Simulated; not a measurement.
## Single-point calculation, with input and output: CF4

System: CF4 (molecule in a box, 5 atoms in the cell).
Method: DFT PBE+D3(BJ), scalar-relativistic, plane waves, PAW, no spin polarisation.

The structure derives from an entry of the Crystallography Open Database. It belongs to a series of runs on one base structure; here: the molecular layer at its places in the relaxed adsorbed structure. Figures and captions count atoms from 1; the log counts them from 0 in places.

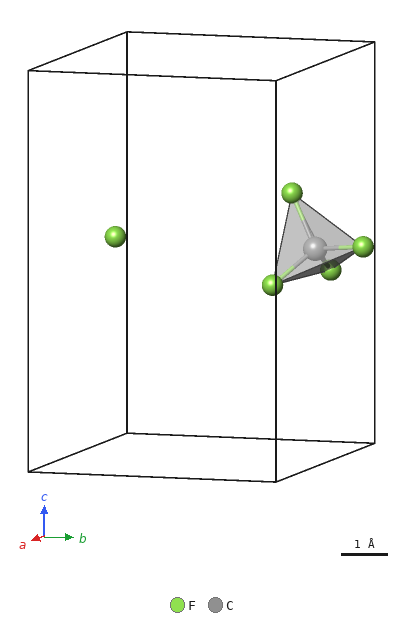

Fig. 1: The structure (polyhedral view of the cell of the calculation, with the vacuum cut short, seen slightly off an axis; polyhedra are completed across the faces of the cell).

Summary:

```json
{"quantity": "outcome", "value": "converged"}
{"quantity": "electrons treated", "value": "32"}
{"quantity": "free energy", "value": "−3482.7507 eV"}
{"quantity": "Fermi energy", "value": "−5.303 eV"}
{"quantity": "gap on the k-point mesh", "value": "9.30 eV"}
{"quantity": "largest force (length of the vector)", "value": "0.655 eV/Å"}
{"quantity": "hardware", "value": "4 threads of Arm Neoverse V2, 24 GiB of memory available, shared host"}
{"quantity": "wall time", "value": "3.1 s (CPU time 12 s)"}
{"quantity": "peak memory", "value": "1.1 GiB"}
```

Input file:
```yaml
crystal:
  lattice:
    - [7.1108223448, 0.0, 0.0]
    - [0.0, 5.7468700892, 0.0]
    - [0.0, 0.0, 27.0265115911]
  atoms:
    - { symbol: F, position: [0.0342308015, 0.8362326162, 0.6573105595] }
    - { symbol: C, position: [0.2006764049, 0.8397133225, 0.6801241955] }
    - { symbol: F, position: [0.2605681096, 1.0571480417, 0.6854433186] }
    - { symbol: F, position: [0.1842849944, 0.7395254125, 0.724594576] }
    - { symbol: F, position: [0.3260826923, 0.7173025116, 0.6531541573] }
basis:
  ecutwfc: 420
kpoints:
  mp_grid: { grid: [3, 3, 1] }
hamiltonian:
  xc: pbe
  dispersion: d3bj
scf:
  occupations: { method: gaussian, width: 0.1 }
output:
  forces: true
  eigenvalues: true
  write_density: true
  volumetric_format: npy
efield:
  axis: 3
  dipole_correction: true
  ramp_width: 0.04
```

Run as:
```bash
dft run input.yaml --threads 4 --pin off --max-ram 10240MiB --backend cpu --events-out ev --progress --plain --runs-dir out
```

What the program printed:
```
Engine: dft, aarch64-unknown-linux-gnu
Pseudopotentials: kind: paw
Pseudopotential: F, paw, valence charge 7, recommended cutoff 420 eV (normal), F.paw
Pseudopotential: C, paw, valence charge 4, recommended cutoff 420 eV (normal), C.paw
Functional definition: PBE
  parameter kappa = 0.804
  parameter beta = 0.06672455060314922
  exchange = pbe_x(kappa = kappa, mu = beta*pi^2/3)
  correlation = pbe_c(beta = beta)
Crystal: 5 atoms, lattice volume = 1104.438 Å³
Basis set: ecut = 420 eV, 21611 PW (Γ), exchange–correlation on 96×80×384 points (8 copies of the dense FFT grid, shifted against one another)
Bands: 21, of which v1, the nominal top of the filled ones, is band 16 counted from 1 (15 counted from 0)
Symmetry: 1 space group operations
Space group: P1 (ITA 1), of the structure as read, at distance tolerance 1.0e-4 Å
k-points: 5 of 9 (time reversal used)
Non-local potential: F, projectors of the file, l = 0: 2, l = 1: 2, l = 2: 1
Non-local potential: C, projectors of the file, l = 0: 2, l = 1: 2, l = 2: 1
PAW form: soft (Blöchl's): semilocal exchange-correlation on the pseudo side does not see the compensation charge
PAW one-centre angular grid: F, 110 points (default); XC on 64 Gauss nodes
PAW one-centre angular grid: C, 110 points (default); XC on 64 Gauss nodes
Initial density: superposition of atomic densities (neutral atoms: chi_scale 0, normalization atom), corrected by the library's trained network
Initial wavefunctions: pseudopotential atomic-orbital guess
Functional: x = pbe(κ = 0.804, μ = 0.2195149727645171), c = pbe(β = 0.06672455060314922)
SCF iter   1: F=—  HF=-3482.749254 eV  |F-HF|=—  |Δ(HF+E_count)|=         —  Δρ=9.78e-4  dr2=5.36e-3  ethr=1.77e-3  p=0.004 e·Å  D=7.27e-4 V/Å  ΔV_dip=-0.02 eV  dr2_dipole=4.59e-7  V_vac-E_F(+/−)=5.76/5.78 eV  ⟨swp⟩=7.4  Hψ=596  notcnv=0
efield: sawtooth ramp at fractional position 0.1689 (placed from the atoms, in the widest stretch of the axis that holds none; the zero of the levels goes with the place), width 0.0400; the density the first Hamiltonian is built on has a dipole p = 0.004 e·Å; the dipole correction subtracts the counter field D = 7.27e-4 V/Å, which shifts the + side's vacuum level by -0.02 eV against the − side's; the planar-averaged density in the ramp window peaks in size at 7.8e-7 e/Å³
preconditioner: auto → Resta (q_TF=auto, 1.512 Å⁻¹)  ε∞=1.2  [insulator: Δε(μ)=9.414 eV  Ē_g=13.484 eV  σ=0.100 eV  W_gap=1.00  n_scr=72 (ndim 8)  ℏωp=5.5 eV  f_vac=0.906  D(μ)=0.00/eV (n_scr^D=0)  ε∞_Penn≈1.2  vacuum switching on, ρ_ref=1.3e-2 e/Å³]
SCF iter   2: F=—  HF=-3482.749573 eV  |F-HF|=—  |Δ(HF+E_count)|=   3.18e-4  Δρ=4.78e-4  dr2=9.46e-4  ethr=1.67e-5  p=0.003 e·Å  D=5.50e-4 V/Å  ΔV_dip=-0.01 eV  dr2_dipole=2.99e-9  V_vac-E_F(+/−)=5.71/5.73 eV  ⟨swp⟩=2.0  Hψ=239  notcnv=0
SCF iter   3: F=—  HF=-3482.749998 eV  |F-HF|=—  |Δ(HF+E_count)|=   4.26e-4  Δρ=1.89e-4  dr2=1.51e-4  ethr=2.96e-6  p=0.003 e·Å  D=5.41e-4 V/Å  ΔV_dip=-0.01 eV  dr2_dipole=3.55e-9  V_vac-E_F(+/−)=5.72/5.73 eV  ⟨swp⟩=3.0  Hψ=225  notcnv=0  defer=1
SCF iter   4: F=—  HF=-3482.750544 eV  |F-HF|=—  |Δ(HF+E_count)|=   5.46e-4  Δρ=6.04e-5  dr2=1.94e-5  ethr=4.70e-7  p=0.003 e·Å  D=5.35e-4 V/Å  ΔV_dip=-0.01 eV  dr2_dipole=1.06e-9  V_vac-E_F(+/−)=5.72/5.73 eV  ⟨swp⟩=2.0  Hψ=176  notcnv=0  defer=2
SCF iter   5: F=—  HF=-3482.750642 eV  |F-HF|=—  |Δ(HF+E_count)|=   9.75e-5  Δρ=1.18e-5  dr2=7.33e-7  ethr=6.05e-8  p=0.003 e·Å  D=5.26e-4 V/Å  ΔV_dip=-0.01 eV  dr2_dipole=7.22e-11  V_vac-E_F(+/−)=5.73/5.74 eV  ⟨swp⟩=2.0  Hψ=171  notcnv=0  defer=5
SCF iter   6: F=-3482.750658 eV  HF=-3482.750658 eV  |F-HF|=1.30e-7  |Δ(HF+E_count)|=   1.64e-5  Δρ=1.87e-6  dr2=1.55e-8  ethr=3.13e-10  p=0.003 e·Å  D=5.23e-4 V/Å  ΔV_dip=-0.01 eV  dr2_dipole=8.17e-12  V_vac-E_F(+/−)=5.73/5.75 eV  ⟨swp⟩=17.4  Hψ=735  notcnv=0
SCF 1 converged in 6 iterations: F = -3482.750658 eV  dr2 = 1.55e-8
  greatest PAW one-centre occupation: 0.934 electrons in one spin orbital (limit 2), on the F atom at site 2 (counted from 0), in its partial waves of l = 0
```

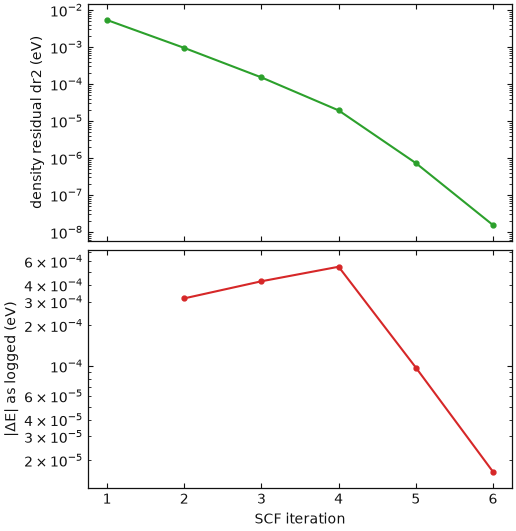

Fig. 2: Convergence of the self-consistent field: density residual dr2 and size of the energy change against the SCF iteration. The residual falls at every step.

```
SCF converged after 6 iterations
Free energy (F): -3482.750658 eV
Harris-Foulkes:  -3482.750658 eV  (|F-HF|=1.30e-7)
Internal energy: -3482.750658 eV  (E = F + TS)
E sigma→0 (E₀):  -3482.750658 eV
Fermi energy:    -5.302883 eV
Dipole field:    D = 0.000524 V/Å  (p = 0.003200 e·Å, saw-weighted, corrected)
Work function:   Φ+ = 5.7319 eV   Φ− = 5.7461 eV
Levels:          The Fermi level and band energies are counted from a zero that moves with the ramp; work functions are not
--- Per-component energies (eV) ---
  E_band       = -559.168185
  E_kinetic    = 910.535868
  E_local      = -13502.911749  (includes V_loc(G=0)·N_el)
  E_nonlocal   = 318.307544
  E_hartree    = 6223.955250
  E_xc         = -362.748118
  E_vxc        = -462.907526  (∫ρ·V_xc dr)
  E_paw        = -900.614914  (= ΣΔE_a)
  E_vpaw       = -270.118131  (= ΣTr[D̂ρ^β])
  E_aug_tail   = 0.008181  (compensation charges beyond the density's cutoff)
  E_efield     = 0.000001  (sawtooth field / dipole correction)
  E_vefield    = 0.003968  (∫n·V_field dr)
  E_ewald      = 3830.774199
  E_disp       = -0.056919  (pairwise vdW)
  E_smearing   = -0.000000  (= −TS)
  E_closure    = 0.000000  (closes the sum)
  Σ components = -3482.750658   (vs F -3482.750658, Δ=0.00e0)
--- Forces (eV/Å), atoms counted from 1 ---
  atom   1  F      0.00676534     0.10212322    -0.02039674
  atom   2  C      0.23149490    -0.60528278    -0.09186302
  atom   3  F      0.01178481     0.19017098    -0.04593922
  atom   4  F     -0.03391460     0.05220873     0.03114030
  atom   5  F     -0.21614568     0.26074992     0.12707498
  max |Σ_I F_I| component: 2.99e-5 eV/Å
--- Band table (eV; the first three rows and the last of 5) ---
  k-point 0: bands = ["-34.2318", "-31.4704", "-31.3358", "-31.1745", "-17.8805", "-15.4986", "-15.4421", "-15.3894", "-11.7507", "-11.7445", "-11.2414", "-11.2104", "-11.1968", "-10.0442", "-10.0031", "-9.9547", "-0.6550", "0.3016", "0.4642", "0.9019", "0.9857"]
  k-point 1: bands = ["-34.2312", "-31.4712", "-31.3361", "-31.1747", "-17.8731", "-15.4886", "-15.4423", "-15.3930", "-11.7520", "-11.7440", "-11.2556", "-11.2238", "-11.2063", "-10.0492", "-9.9952", "-9.9524", "-0.0996", "0.7874", "0.9710", "1.3939", "1.4207"]
  k-point 2: bands = ["-34.2318", "-31.4704", "-31.3358", "-31.1746", "-17.8800", "-15.4983", "-15.4420", "-15.3896", "-11.7510", "-11.7436", "-11.2443", "-11.2109", "-11.1968", "-10.0439", "-10.0035", "-9.9554", "-0.3055", "0.6132", "0.7717", "0.7959", "1.2214"]
  k-point 4: bands = ["-34.2312", "-31.4712", "-31.3361", "-31.1748", "-17.8727", "-15.4882", "-15.4423", "-15.3932", "-11.7513", "-11.7441", "-11.2560", "-11.2262", "-11.2067", "-10.0489", "-9.9959", "-9.9530", "0.2465", "1.0924", "1.2591", "1.3019", "1.7109"]
```

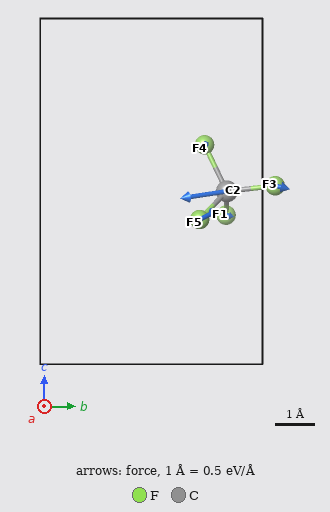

Fig. 3: Forces on the atoms as blue arrows (ball-and-stick view of the cell of the calculation, with the vacuum cut short, along the a axis; atoms are numbered from 1 in the order of the input). The largest act on C2 (0.65 eV/Å); F5 (0.36 eV/Å). The geometry is not a stationary point of this energy.

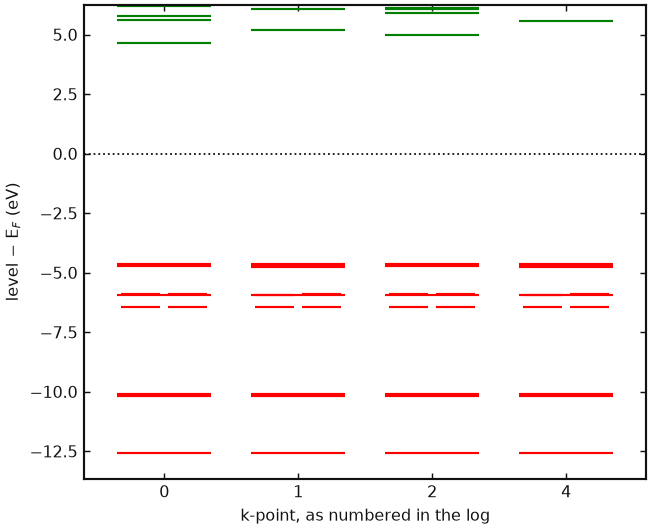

Fig. 4: Kohn–Sham levels near the Fermi level (dotted) at the few k-points that the log prints; levels within 0.02 eV of each other stand side by side. Among these points the highest filled and lowest empty levels are 9.30 eV apart, which is the gap on the mesh.
